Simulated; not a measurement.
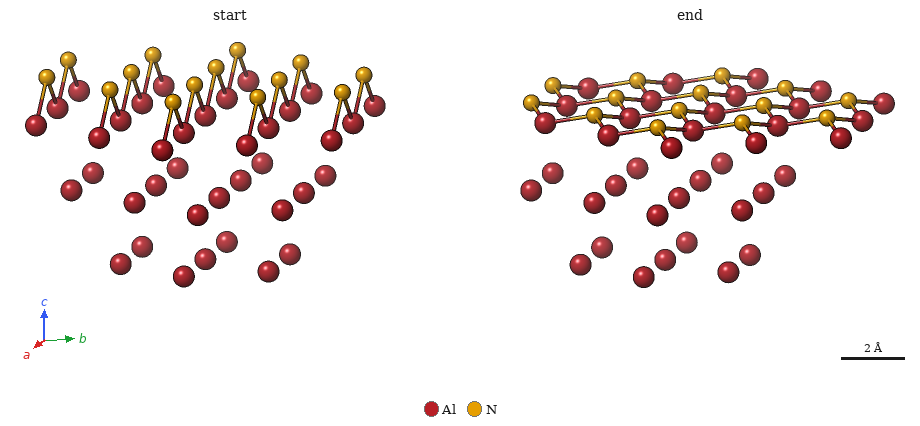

The structure of a slab of composition Al₈N (cut from the P6_3/mmc phase) before (left) and after (right) a constrained relaxation, at one scale.

The picture is a ball-and-stick view of the atoms within 5.8 Å of the atom that moves most (axes of the 2 × 3 repeat of the cell, outlined in the plane, without the vacuum), seen slightly off an axis.

Case: N put at a bridge Al-Al site. The slab is the (0 0 1) face of Al with N on it. 4 atoms are held fixed.

The calculation used DFT PBEsol, scalar-relativistic, plane waves, PAW. Set-up: plane-wave cutoff 420 eV; k-point mesh 12 × 12 × 1; occupations gaussian; smearing width 0.1 eV; no spin polarisation; dipole correction; atoms relaxed in a fixed cell; force threshold 0.03 eV/Å; at most 70 steps.

Q: Summarise the run.

A: The atom that moves furthest is an Al atom (1.65 Å within the plane). Largest moves by element: Al 1.65 Å, N 1.14 Å. The cell stays as it was. Among the contacts that change: Al–N 2.779 → 1.673 Å, Al–N 1.924 → 1.673 Å. New near contacts form: Al–N (2.78 → 1.67 Å). Bond angles that change, for instance: N–Al–N 95.0° → 116.0°, Al–N–Al 95.0° → 116.0°. The energy falls by 2.581 eV per cell of the calculation in 15 accepted moves (17 points after the start). The largest force component left free by the constraints goes from 2.7 to 0.014 eV/Å. The line search rejected the trial step at point 5 of the run, counted from 0. 1 step only repeated the SCF at the same geometry.

Limits of the set-up: the cell has an odd number of electrons but was run without spin polarisation; the periodic images lie only 2.8 Å apart, so the values are limited by the cell's size.

Cost: the PBEsol relaxation behind this (9 atoms in its input) took 3.8 min on one thread of AMD EPYC 9R45 (Zen 5), with a peak memory of 0.61 GiB. The command was `dft run input.yaml --threads 1 --pin off --max-ram 2560MiB --backend cpu --events-out ev --progress --plain --runs-dir out`. The host was shared, and the program was a development build.
